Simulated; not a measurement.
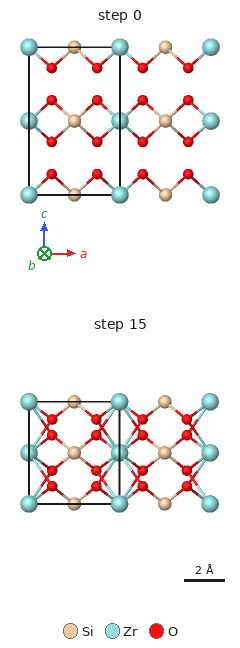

The structure of solid ZrSiO$_{4}$ (set up in Pban) before (top) and after (bottom) a relaxation, at one scale.

A ball-and-stick model of the cell of the calculation, repeated 2 × 1 × 1 with one cell outlined, seen along the b axis.

Case: 2 of 4 Zr sites taken by Si, cell and atoms relaxed.

Method: DFT PBE, scalar-relativistic, plane waves, PAW.

Input file:
```yaml
crystal:
  lattice:
    - [3.2288579109, -3.2288579109, 0.0]
    - [3.2288579109, 3.2288579109, 0.0]
    - [0.0, 0.0, 7.4178410941]
  atoms:
    - { symbol: Si, position: [0.5, 0.5, 0.0] }
    - { symbol: Zr, position: [0.0, 0.0, 0.0] }
    - { symbol: Zr, position: [0.0, 0.5, 0.5] }
    - { symbol: Si, position: [0.5, 0.0, 0.5] }
    - { symbol: O, position: [0.25, 0.75, 0.3587268758] }
    - { symbol: O, position: [0.75, 0.25, 0.3587268758] }
    - { symbol: O, position: [0.25, 0.75, 0.8587268758] }
    - { symbol: O, position: [0.75, 0.25, 0.8587268758] }
    - { symbol: O, position: [0.25, 0.25, 0.6412731242] }
    - { symbol: O, position: [0.75, 0.75, 0.6412731242] }
    - { symbol: O, position: [0.25, 0.25, 0.1412731242] }
    - { symbol: O, position: [0.75, 0.75, 0.1412731242] }
basis:
  ecutwfc: 420
kpoints:
  mp_grid: { grid: [6, 6, 4] }
hamiltonian:
  xc: pbe
scf:
  occupations: { method: gaussian, width: 0.02 }
output:
  forces: true
  stress: true
  eigenvalues: true
  write_density: true
  write_potential: true
  elf: true
  volumetric_format: npy
relax:
  adjacent_minimum: "off"
  f_tol: 0.015
  max_steps: 60
  cell: { stress_tol: 0.15 }
```

Launched with:
```bash
dft run input.yaml --threads 2 --pin off --max-ram 5120MiB --backend cpu --events-out ev --progress --plain --runs-dir out
```

Summarise the run.

Answer. The largest moves relative to the cell, 0.43 Å, are those of 8 atoms (O5, O6, O7, O8 and others). O10 goes along [0 2 1]. Zr and Si stay in place. The drawn cell changes as follows: a 4.566 → 4.544 Å (−0.5 %), b 4.566 → 5.125 Å (+12.2 %), c 7.418 → 5.127 Å (−30.9 %); the volume changes by −22.8 %. Near-neighbour distances that change, for instance: Zr2–O10 3.112 → 2.224 Å, Zr2–O11 1.925 → 2.223 Å, Si1–O11 1.925 → 1.676 Å. New near contacts form: Zr2–O10 (3.11 → 2.22 Å), Zr2–O5 (3.11 → 2.22 Å), Zr2–O6 (3.11 → 2.22 Å), Zr2–O9 (3.11 → 2.22 Å). Bond angles that change, for instance: O7–Zr2–O12 107.2° → 82.2°, O7–Zr2–O8 114.0° → 132.9°, O5–Si4–O9 107.2° → 97.0°. The space group (tolerance 0.01 Å) goes from Pban (No. 50) to P4/nbm (No. 125). After 12 accepted moves (15 points after the start) the energy has fallen by 8.620 eV per cell of the calculation. The largest force component goes from 5 to 0.0022 eV/Å. The pressure goes from −7.59 to 0.00 GPa. At 3 points the geometry stayed and the basis and grid were re-selected for the new cell (energy shift of 63.9 meV per cell of the calculation at most each time).

Limits of the set-up: without a dispersion correction the spacing of layers or molecules that only dispersion holds together is unreliable.

The PBE cell relaxation behind this (12 atoms in its input) took 4 min of wall time on 2 threads of Intel Xeon Platinum 8375C (Ice Lake), with a peak memory of 0.69 GiB. The host was shared, so the time is rough. The program was a development build.
